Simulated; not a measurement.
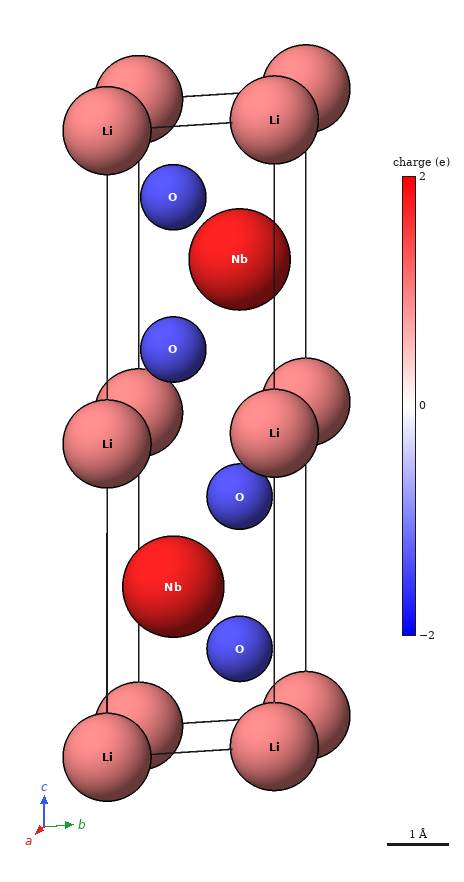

Spheres-only representation of a periodic structure, projected slightly off an axis. The parallelepiped is the simulation cell. The atoms of this LiNbO$_{2}$ cell are coloured by their Bader charge.

Theory: DFT, PAW plane waves, PBEsol. Numerical settings: a plane-wave cutoff of 420 eV, Brillouin-zone sampling on a 10×10×3 mesh, cold smearing of 0.11 eV, no spin polarisation.

**Which element is the most positive, and which the most negative?**

Most positive: Nb; most negative: O. Charges: about Li +0.9 e; Nb +1.7 e; O -1.3 e.

Provenance: a structure as deposited in the Crystallography Open Database, scaled to 99.6 % of the listed volume; not relaxed. The program was used for an electronic-structure calculation on it.

At this level of theory the cell isn't at rest (forces up to 1.0 eV/Å), so its distances can differ from those at equilibrium, the more so the softer the solid.

Timing: the run behind this (8 atoms in its input) took 90 s of wall time on one thread (processor not recorded). The program was a development build.
